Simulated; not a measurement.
A periodic structure is given below.

```
Au
1.0
     2.84130    0.00000    0.00000
    -1.42065    2.46064    0.00000
     0.00000    0.00000    4.78123
Au
2
Direct
  0.33333 0.66667 0.75000
  0.66667 0.33333 0.25000
```

What crystal do these data define?

The element is gold. It is primitive hexagonal, space group P6_3/mmc (No. 194). Among the common structure types it is hexagonal close-packed (Mg type). The cell holds two atoms. Au is linked to twelve Au in an anticuboctahedral arrangement at 2.84 to 2.90 Å. The bonds build a three-dimensional framework.

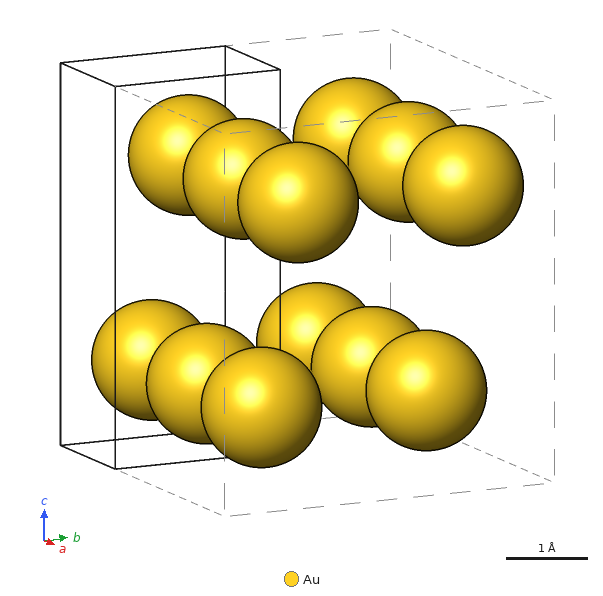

The image is a spheres-only drawing of a crystal, viewed slightly off an axis. The picture spans 3×2×1 cells, one conventional unit cell being drawn with solid lines.

The initial geometry was a structure as deposited in the Crystallography Open Database. The cell was then strained or its atoms displaced on purpose. A calculation with the program used it as input.

Cost: the run behind this (2 atoms in its input) took 14 s (wall time) on one thread of Arm Neoverse V2, with a peak memory of 0.52 GiB. The host was shared, so the time is rough. The program was a development build.
